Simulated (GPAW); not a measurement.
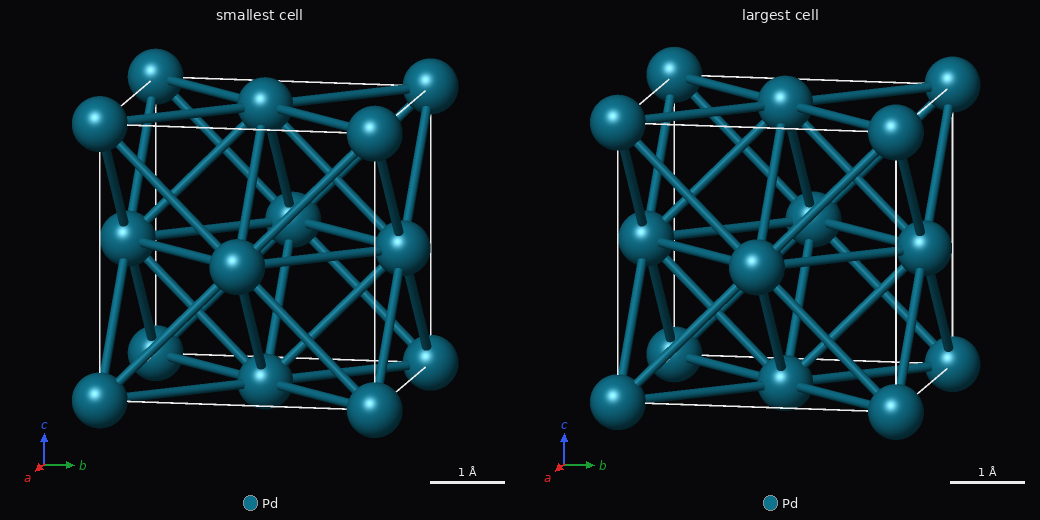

Pd, face-centred cubic (Cu type), space group Fm-3m (No. 225), relaxed (cell and atoms, zero pressure) with five choices of dispersion term on top of PBEsol; the smallest and the largest of the relaxed conventional cells are drawn to one scale (sticks follow a distance rule). The start was a structure as deposited in the Crystallography Open Database.

Alike in all runs: GPAW 26.7.0; functional PBEsol; potentials PAW data sets generated in the run's folder for this functional; cutoff 600 eV; k mesh 12 × 12 × 12 on the run's cell of 1 atom; occupations fermi-dirac, width 0.05 eV; no spin polarisation; no spin-orbit coupling. All runs are metallic.

| level | volume (Å³/atom) | a (Å) |
| --- | --- | --- |
| none | 14.56 | 3.876 |
| D3 | 14.12 | 3.837 |
| D3(BJ) | ? | ? |
| D4 | 14.36 | 3.858 |
| D3(BJ)-ATM | 14.21 | 3.844 |

### Fill in the row of D3(BJ).

Volume 14.08 Å³/atom; a 3.833 Å. That is the smallest volume of all.

### Order the levels by the relaxed volume, smallest first.

D3(BJ) (14.08 Å³/atom), D3 (14.12 Å³/atom), D3(BJ)-ATM (14.21 Å³/atom), D4 (14.36 Å³/atom), none (14.56 Å³/atom). Rows within a few tenths of a per cent can't be told apart.

Caveat: the grids may change between steps; pairwise dispersion terms can overbind metals strongly.

Cost: 5 timed runs behind this took 34 to 37 s of wall time each (median 36 s), on one thread of Arm Neoverse V1. For example: PBEsol cell relaxation, 34 s; PBEsol+D3 cell relaxation, 35 s; PBEsol+D3(BJ) cell relaxation, 36 s; PBEsol+D4 cell relaxation, 37 s. Each time covers all that its run computed. The hosts were shared with other jobs, which can slow a run.
